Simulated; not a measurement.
# In: a series of runs

The runs below take In through single point, with PBE, LDA, PBEsol.

All numbers are computed with an electronic-structure code; they aren't measurements. Logs are shortened: lines on timing, memory, paths and dates and some standing lists are left out, and cuts for length are marked.

## 1. The slab as given

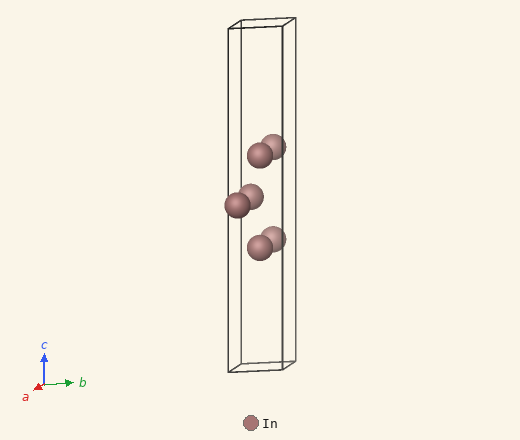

The structure, seen slightly off an axis (indium brown).

## 2. Single point, PBE

Input file input.yaml:

```yaml
crystal:
  lattice:
    - [3.335484782, 0.0, 0.0]
    - [-1.667742391, 2.8886145552, 0.0]
    - [0.0, 0.0, 20.50914292]
  atoms:
    - { symbol: In, position: [0.33333333, 0.66666666, 0.365690562] }
    - { symbol: In, position: [0.66666667, 0.33333334, 0.5] }
    - { symbol: In, position: [0.33333333, 0.66666666, 0.634309438] }
kpoints:
  mp_grid: { grid: [9, 9, 1] }
scf:
  occupations: { method: fermi_dirac, width: 0.05 }
hamiltonian:
  xc: pbe
  pseudopotentials: { kind: all_electron, lapw: { basis_error: 0.002 } }
output:
  forces: true
  stress: true
  eigenvalues: true
```

Potentials or basis: all-electron LAPW, scalar-relativistic.

The run is started by

```bash
$ dft run input.yaml --threads 4 --pin off --max-ram 14336MiB --backend cpu --events-out ev --progress --plain --runs-dir out
```

The log of the run:

```text
Warning: RAYON_NUM_THREADS=4 ignored (pool sized by the plan → 4); use --threads N
LAPW: plane waves up to 6.361 Å⁻¹, error target 2.0e-3 eV per atom; small_component_spin mean_spin; In in spheres of 1.668 Å, 21 of its electrons in bands, Dirac shells [] (how accurate: hamiltonian.pseudopotentials.lapw.basis_error, Limitations)
Engine: dft, aarch64-unknown-linux-gnu
Pseudopotentials: kind: all_electron
Pseudopotential: In, LAPW, valence charge 21, lapw/all_electron/scalar/gaussian/In, Koelling and Harmon's equation, gaussian nucleus
Functional definition: PBE
  parameter kappa = 0.804
  parameter beta = 0.06672455060314922
  exchange = pbe_x(kappa = kappa, mu = beta*pi^2/3)
  correlation = pbe_c(beta = beta)
Crystal: 3 atoms, lattice volume = 197.604 Å³
Basis set: ecut = 154.17056442657363 eV, 863 PW (Γ), exchange–correlation at level 2
Bands: 38, of which v1, the nominal top of the filled ones, is band 32 counted from 1 (31 counted from 0)
Symmetry: 12 space group operations
Space group: P-6m2 (ITA 187), of the structure as read, at distance tolerance 5.8e-5 Å
k-points: 12 of 81 (time reversal used)
Non-local potential: In, projectors of the file, none
Initial density: superposition of atomic densities (neutral atoms: chi_scale 0, normalization atom)
Initial wavefunctions: plane waves of lowest kinetic energy (no species holds an atomic orbital)
Functional: x = pbe(κ = 0.804, μ = 0.2195149727645171), c = pbe(β = 0.06672455060314922)
iter 1 solved again at ethr=8.54e-4 eV; its pass at ethr=1.00e-1 eV (dr2=5.38e-1 eV) is discarded
SCF iter   1: F=—  HF=-480137.719259 eV  |F-HF|=—  |Δ(HF+E_count)|=         —  Δρ=5.22e-3  dr2=5.36e-1  ethr=8.54e-4  ⟨swp⟩=2.2  Hψ=2991  notcnv=0
preconditioner: auto → LDOS  [insulator: Δε(μ)=0.200 eV  Ē_g=15.235 eV  σ=0.050 eV  W_gap=0.76  n_scr=32 (ndim 8)  ℏωp=16.5 eV  f_vac=0.547  D(μ)=1.66/eV (n_scr^D=8)  ε∞_Penn≈2.2  β→1.0]
SCF iter   2: F=—  HF=-480137.673626 eV  |F-HF|=—  |Δ(HF+E_count)|=   4.56e-2  Δρ=5.27e-3  dr2=2.88e-1  ethr=8.52e-4  ⟨swp⟩=3.5  Hψ=1590  notcnv=0
SCF iter   3: F=—  HF=-480137.578061 eV  |F-HF|=—  |Δ(HF+E_count)|=   9.56e-2  Δρ=1.26e-3  dr2=3.37e-2  ethr=4.56e-4  ⟨swp⟩=3.0  Hψ=1517  notcnv=0
iter 4 solved again at ethr=7.11e-7 eV; its pass at ethr=5.35e-5 eV (dr2=4.48e-4 eV) is discarded
SCF iter   4: F=—  HF=-480137.570960 eV  |F-HF|=—  |Δ(HF+E_count)|=         —  Δρ=3.50e-4  dr2=4.50e-4  ethr=7.11e-7  ⟨swp⟩=2.1  Hψ=2369  notcnv=0
the basis was enlarged: its passes take 98.5 KiB over the memory plan, 4 of 4 planned eigensolver slots
SCF iter   5: F=—  HF=-480137.570790 eV  |F-HF|=—  |Δ(HF+E_count)|=   1.69e-4  Δρ=1.08e-4  dr2=5.27e-5  ethr=7.11e-7  ⟨swp⟩=3.0  Hψ=1422  notcnv=0
SCF iter   6: F=—  HF=-480137.570795 eV  |F-HF|=—  |Δ(HF+E_count)|=   4.66e-6  Δρ=3.52e-5  dr2=2.17e-6  ethr=8.37e-8  ⟨swp⟩=2.9  Hψ=1418  notcnv=0
SCF iter   7: F=—  HF=-480137.570802 eV  |F-HF|=—  |Δ(HF+E_count)|=   6.65e-6  Δρ=7.78e-6  dr2=1.27e-7  ethr=3.45e-9  ⟨swp⟩=3.0  Hψ=1465  notcnv=0
SCF iter   8: F=-480137.570802 eV  HF=-480137.570802 eV  |F-HF|=1.05e-8  |Δ(HF+E_count)|=   3.34e-7  Δρ=1.64e-6  dr2=1.03e-8  ethr=2.01e-10  ⟨swp⟩=3.0  Hψ=1462  notcnv=0
SCF 1 converged in 8 iterations: F = -480137.570802 eV  dr2 = 1.03e-8
SCF converged after 8 iterations
Free energy (F): -480137.570802 eV
Harris-Foulkes:  -480137.570802 eV  (|F-HF|=1.05e-8)
Internal energy: -480137.553581 eV  (E = F + TS)
E sigma→0 (E₀):  -480137.562192 eV
Entropy (-TS):   -0.017221 eV (-5.740 meV/atom)
Fermi energy:    3.063258 eV
--- Per-component energies (eV) ---
  E_band       = -2296.645489
  E_kinetic    = 503960.653182
  E_xc         = -13057.301207
  E_electrostatic = -971040.905556  (all electrons and nuclei)
  E_smearing   = -0.017221  (= −TS)
  E_closure    = 0.000000  (closes the sum)
  E_atoms      = -480130.278485  (free atoms, spherical and without spin; not in F)
  Σ components = -480137.570802   (vs F -480137.570802, Δ=0.00e0)
  Basis errors (estimates in eV, not in F): energy 5.8e-4 per atom: plane waves 5.6e-4 (3.2e-4 summed), levels above the bands 1.2e-43, relativity 8.6e-8, radial functions 1.8e-5, core shells 5.2e-10; eigenvalues (radial functions only) 2.1e-6; not estimated: angular momenta, meshes, grids; target (lapw.basis_error) 2.0e-3; muffin-tin radii In 1.668 Å
--- Forces (eV/Å), atoms counted from 1 ---
  atom   1  In     0.00000000     0.00000000    -0.05987223
  atom   2  In    -0.00000000    -0.00000000     0.00000000
  atom   3  In     0.00000000     0.00000000     0.05987223
  max |Σ_I F_I| component: 2.31e-18 eV/Å
--- Stress (GPa, compression-positive) ---
       -0.301551       0.000000       0.000000
       -0.000000      -0.301551       0.000000
        0.000000       0.000000       0.270401
  P = ⅓ Tr σ = -0.1109 GPa (-1.109 kbar)
--- Band table (eV; the first three rows and the last of 12) ---
  k-point 0: bands = ["-112.4617", "-112.3075", "-112.3075", "-70.9474", "-70.9474", "-70.9224", "-70.8067", "-70.8066", "-70.7743", "-70.7743", "-70.7743", "-70.7743", "-11.6502", "-11.6176", "-11.6176", "-11.5149", "-11.5131", "-11.4797", "-11.4797", "-11.4215", "-11.4215", "-11.3841", "-11.3841", "-11.2668", "-11.2668", "-11.2482", "-11.2482", "-5.9584", "-4.5991", "-2.6403", "0.8972", "3.8180", "6.1861", "6.7115", "8.2104", "8.2155", "10.7317", "11.3265"]
  k-point 1: bands = ["-112.4616", "-112.3075", "-112.3075", "-70.9481", "-70.9476", "-70.9223", "-70.8066", "-70.8066", "-70.7749", "-70.7749", "-70.7745", "-70.7745", "-11.6466", "-11.6140", "-11.5847", "-11.5214", "-11.4934", "-11.4733", "-11.4702", "-11.4242", "-11.3924", "-11.3888", "-11.3669", "-11.2852", "-11.2712", "-11.2709", "-11.2480", "-5.7176", "-4.3604", "-2.4192", "1.1567", "4.0405", "6.4016", "6.9335", "8.4247", "8.4286", "9.4240", "10.6164"]
  k-point 2: bands = ["-112.4616", "-112.3074", "-112.3074", "-70.9497", "-70.9480", "-70.9222", "-70.8065", "-70.8065", "-70.7766", "-70.7766", "-70.7749", "-70.7749", "-11.6842", "-11.5697", "-11.5649", "-11.5002", "-11.4856", "-11.4790", "-11.4777", "-11.3871", "-11.3716", "-11.3206", "-11.3153", "-11.3050", "-11.3011", "-11.2817", "-11.2466", "-4.9887", "-3.6398", "-1.7465", "1.9134", "4.6694", "6.1092", "6.9912", "7.3983", "7.6014", "8.9924", "9.0486"]
  k-point 11: bands = ["-112.4614", "-112.3072", "-112.3072", "-70.9514", "-70.9514", "-70.9218", "-70.8061", "-70.8061", "-70.7783", "-70.7783", "-70.7783", "-70.7783", "-11.6224", "-11.5953", "-11.5505", "-11.5275", "-11.5000", "-11.3958", "-11.3902", "-11.3362", "-11.3125", "-11.3099", "-11.3041", "-11.2998", "-11.2810", "-11.2558", "-11.2532", "0.0998", "0.1786", "0.9142", "1.7262", "2.3551", "2.9884", "3.3160", "4.1432", "4.4855", "6.2977", "7.4245"]
```

Wall time 4.9 s (4 threads of Arm Neoverse V1, shared host); peak memory 0.38 GiB.

What came out:

* Free energy: -480137.5708 eV
* Largest force: 0.060 eV/Å
* Band gap on the k mesh: none (metal or under the smearing width)
* Work function: 3.87 eV

Forces in eV/Å, atoms in the order of the input:
```
In   0.000  0.000 -0.060
In   0.000  0.000  0.000
In   0.000  0.000  0.060
```

Stress tensor (GPa, compression positive):
```
-0.30  0.00  0.00
 0.00 -0.30  0.00
 0.00  0.00  0.27
```

## 3. Single point, LDA

input.yaml, as its differences from that of step 2:

```diff
@@ -14,3 +14,3 @@
 hamiltonian:
-  xc: pbe
+  xc: lda
   pseudopotentials: { kind: all_electron, lapw: { basis_error: 0.002 } }
```

Potentials or basis: all-electron LAPW, scalar-relativistic.

The run is started by

```bash
$ dft run input.yaml --threads 4 --pin off --max-ram 14336MiB --backend cpu --events-out ev --progress --plain --runs-dir out
```

Wall time 5.2 s (4 threads of Arm Neoverse V1, shared host); peak memory 0.37 GiB.

The run converged. Its results:

```yaml
Free_energy: -479715.7250 eV
Largest_force: 0.218 eV/Å
Band_gap_on_the_k_mesh: none (metal or under the smearing width)
Work_function: 4.15 eV
```

Forces in eV/Å, atoms in the order of the input:
```
In   0.000  0.000  0.218
In   0.000  0.000  0.000
In   0.000  0.000 -0.218
```

Stress tensor (GPa, compression positive):
```
-2.04  0.00  0.00
 0.00 -2.04  0.00
 0.00  0.00 -0.97
```

Levels at points of the mesh, in eV from the Fermi level:
```tsv
k point	band 29	band 30	band 31	band 32	band 33	band 34
(0.00, 0.00, 0.00)	-7.69	-5.75	-2.14	0.75	3.26	3.94
```

## 4. Single point, PBEsol

input.yaml, as its differences from that of step 3:

```diff
@@ -14,3 +14,3 @@
 hamiltonian:
-  xc: lda
+  xc: pbesol
   pseudopotentials: { kind: all_electron, lapw: { basis_error: 0.002 } }
```

The run is started by

```bash
$ dft run input.yaml --threads 4 --pin off --max-ram 14336MiB --backend cpu --events-out ev --progress --plain --runs-dir out
```

It took 4.8 s on 4 threads of Arm Neoverse V1, shared host; peak memory 0.38 GiB.

It converged, with:

```yaml
Free_energy: -479920.1564 eV
Largest_force: 0.111 eV/Å
Band_gap_on_the_k_mesh: none (metal or under the smearing width)
Work_function: 3.96 eV
```

Forces in eV/Å, atoms in the order of the input:
```
In   0.000  0.000  0.111
In   0.000  0.000  0.000
In   0.000  0.000 -0.111
```

Stress tensor (GPa, compression positive):
```
-1.44  0.00  0.00
 0.00 -1.44  0.00
 0.00  0.00 -0.49
```

Levels at points of the mesh, in eV from the Fermi level:
```csv
k point,band 28,band 29,band 30,band 31,band 32,band 33,band 34,band 35
"(0.00, 0.00, 0.00)",-9.03,-7.67,-5.71,-2.16,0.78,3.25,3.78,5.23
```

## 5. Summary

```csv
level,cutoff (eV),gap on the mesh (eV),largest force (eV/Å),work function (eV)
PBE,154,none,0.06,3.87
LDA,155,none,0.22,4.15
PBEsol,154,none,0.11,3.96
```

Alike in all rows: task single point; potentials or basis all-electron LAPW, scalar-relativistic; no spin polarisation; cell as given; k mesh 9 × 9 × 1; smearing fermi-dirac 0.05 eV; basis error allowed 0.002 eV/atom.

Every run on the cell as given and a fine mesh finds a metal.

Compare energies only between runs with the same functional and basis.
